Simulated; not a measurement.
Consider CoSi.

Input file:

```
crystal:
  lattice:
    - [4.5738773796, 0.0, 0.0]
    - [0.0, 4.5738773796, 0.0]
    - [0.0, 0.0, 4.5738773796]
  atoms:
    - { symbol: Co, position: [0.1416904366, 0.1416904366, 0.1416904366] }
    - { symbol: Co, position: [0.3583095634, 0.8583095634, 0.6416904366] }
    - { symbol: Co, position: [0.6416904366, 0.3583095634, 0.8583095634] }
    - { symbol: Co, position: [0.8583095634, 0.6416904366, 0.3583095634] }
    - { symbol: Si, position: [0.8422442631, 0.8422442631, 0.8422442631] }
    - { symbol: Si, position: [0.6577557369, 0.1577557369, 0.3422442631] }
    - { symbol: Si, position: [0.3422442631, 0.6577557369, 0.1577557369] }
    - { symbol: Si, position: [0.1577557369, 0.3422442631, 0.6577557369] }
basis:
  ecutwfc: 420
kpoints:
  mp_grid: { grid: [8, 8, 8] }
hamiltonian:
  xc: pbe
scf:
  occupations: { method: gaussian, width: 0.1 }
output:
  forces: true
  stress: true
  eigenvalues: true
  write_density: true
  write_potential: true
  elf: true
  volumetric_format: npy
relax:
  adjacent_minimum: "off"
  f_tol: 0.01
  max_steps: 30
```

Command:

```sh
dft run input.yaml --threads 2 --pin off --max-ram 5120MiB --backend cpu --events-out ev --progress --plain --runs-dir out
```

Below, planes, directions and counts refer to the conventional cell (a = 4.57 Å, b = 4.57 Å, c = 4.57 Å, α = 90.00°, β = 90.00°, γ = 90.00°).

The fields are those of the run's last geometry, not of the input's.

Space group P2₁3; changed on purpose from its base cell (volume × 1.10, shape and atoms relaxed); computed pressure about −16 GPa in this cell; computed without spin polarisation.

Level of theory: DFT PBE, scalar-relativistic, plane waves, PAW.

Question: What can the converged valence pseudo-density and electron localisation function tell about the bonding?

Answer: Co–Si (2.38 Å): the density is about 0.43 e/Å³ at the midpoint; the ELF peaks at about 0.70 in the valence shell of Si, 0.9 Å from its nucleus, and is about 0.50 at the midpoint.
Co–Si (2.56 Å): ρ is about 0.34 e/Å³ halfway; the ELF peaks at about 0.70 in the valence shell of Si, 0.9 Å from its nucleus, and is about 0.45 at the midpoint.

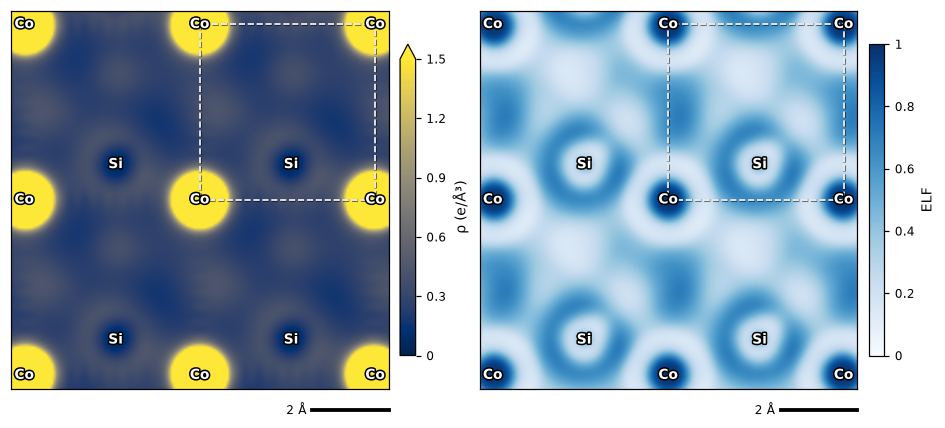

Computed valence pseudo-density and electron localisation function on the (010) plane of the conventional cell, in this order. Atoms just off the plane (Si, 0.9 Å away) can leave unmarked features too.

Core electrons are frozen (PAW), and the valence fields are smoothed inside the atomic spheres.

Timing: the PBE relaxation behind this (8 atoms in its input) took 64 s of wall time on 2 threads of Intel Xeon Platinum 8259CL (Skylake/Cascade Lake), with a peak memory of 0.53 GiB. The host was shared, so the time is rough. The program was a development build.
